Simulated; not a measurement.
Single-point calculation, with input and output: CHF$_{3}$

System: CHF$_{3}$.
Method: RKS PBE/6-31G.

Some settings of this run were made unusual or wrong on purpose. The geometry was changed on purpose from one at this level: PBE0-D4/def2-TZVP.

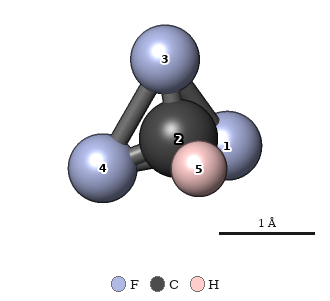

**Figure 1.** The structure (ball-and-stick view, seen at a tilt; atoms are numbered from 1 in the order of the input). Bond lengths as drawn: C–F 0.85 to 0.89 Å, C–H 0.65 Å and F–F 1.36 to 1.40 Å.

Input file:
```yaml
crystal:
  periodic: [false, false, false]
  atoms:
    - {symbol: F, position_ang: [-0.468058, -0.230790, 0.647515]}
    - {symbol: C, position_ang: [0.013651, 0.039451, 0.004094]}
    - {symbol: F, position_ang: [0.628408, -0.541639, -0.110228]}
    - {symbol: F, position_ang: [-0.463540, -0.021052, -0.741592]}
    - {symbol: H, position_ang: [0.224624, 0.649325, 0.078523]}
basis:
  gaussian: {orbitals: 6-31G, fitting: {mean_field: cc-pVTZ-jkfit}}
hamiltonian: {xc: {name: PBE}}
```

Machine: 4 threads of Arm Neoverse V2, 23 GiB of memory available, shared host.

Launched with:
```bash
dft run in.yaml --threads 4 --pin off --events-out ev --progress --plain --max-ram 10444MiB
```

What the program printed:
```
Functional definition: PBE
  name "PBE"
  cite "Perdew, Burke & Ernzerhof, Phys. Rev. Lett. 77, 3865 (1996) doi:10.1103/PhysRevLett.77.3865"
  parent pbe
  parameter kappa = 0.804
  parameter beta = 0.06672455060314922
  exchange = pbe_x(kappa = kappa, mu = beta*pi^2/3)
  correlation = pbe_c(beta = beta)
346 factors; integrals over basis functions are off by at most 2.5e-3 eV
mean field evaluation 1: about -9106.3592 eV, gradient 7.3e1 eV
mean field evaluation 2: about -9101.7483 eV, gradient 9.5e1 eV
mean field evaluation 4: about -9114.2005 eV, gradient 7.2e-1 eV
mean field evaluation 8: about -9114.2038 eV, gradient 5.5e-3 eV
mean field -9114.20376097 eV, -334.9408103864 hartree, gradient 1.1e-5 eV, S^2 0.000000; 0 other end points of the search recorded, 0 dependent functions left out
reference -9114.20377320 eV, -334.9408108360 hartree; 17, 17 occupied and 21, 21 virtual orbitals, 346 factors
Total energy: -9114.20377320 eV, -334.9408108360 hartree
```

Outcome:

```json
{"quantity": "outcome", "value": "converged"}
{"quantity": "total energy", "value": "−9114.2038 eV"}
{"quantity": "SCF solution under orbital rotations", "value": "stable"}
{"quantity": "peak memory", "value": "0.07 GiB"}
```

What went wrong:

A setting was made wrong on purpose: squeeze. The program still converged; that alone doesn't make its numbers results for the intended system.
